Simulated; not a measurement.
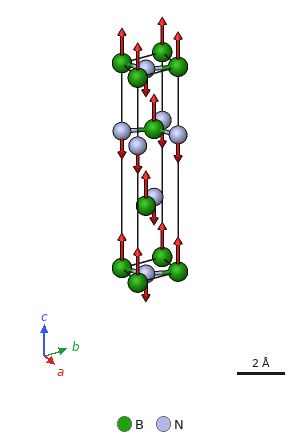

The lowest optical mode of a crystal of BN relaxed at 4 GPa, space group R3m (No. 160), at the zone centre. Displacements are drawn as red arrows; their common scale and sign are arbitrary. A ball-and-stick model of the conventional cell (3 times the calculation's cell), seen slightly off an axis. Lengths and directions refer to the drawn axes.

The calculation used DFT PBEsol, scalar-relativistic, plane waves, PAW.

The input:
```yaml
crystal:
  lattice:
    - [1.2480468283, 0.7205601723, 3.053578652]
    - [-1.2480468283, 0.7205601723, 3.053578652]
    - [0.0, -1.4411203445, 3.053578652]
  atoms:
    - { symbol: B, position: [0.9999300482, 0.9999300482, 0.9999300482] }
    - { symbol: "N", position: [0.3325029518, 0.3325029518, 0.3325029518] }
basis:
  ecutwfc: 420
kpoints:
  mp_grid: { grid: [12, 12, 12] }
hamiltonian:
  xc: pbesol
scf:
  occupations: { method: fixed }
output:
  eigenvalues: true
phonons:
  method: dfpt
  dielectric: true
  rigid_motions: translations
  eigenvectors: true
```

Launched with:
```bash
dft run input.yaml --threads 1 --pin off --max-ram 3072MiB --backend cpu --events-out ev --progress --plain --runs-dir out
```

Frequencies are those without the non-analytic (LO–TO) term.

Is the structure stable against all modes at this point?

Yes: this softest mode has a real frequency, and so have all others here. That speaks for this wave vector alone: the rest of the zone isn't judged here. This is the A₁ mode at 21.7 THz, the lowest optical level, infrared- and Raman-active by symmetry. The B sublattice moves against the N sublattice, along c; the B–N bond lengths don't change to first order, so for these it is a bending, tilting or sliding motion; the kinetic energy is shared as B 56 %, N 44 %. Its infrared intensity is 2.8 (D/Å)²/amu.

A run of the PBEsol phonon calculation behind this needed 2.2 min of wall time on one thread of Intel Xeon at 2.5 GHz (Skylake/Cascade Lake), with a peak memory of 0.51 GiB. The host was shared with other jobs. The program was a development build.
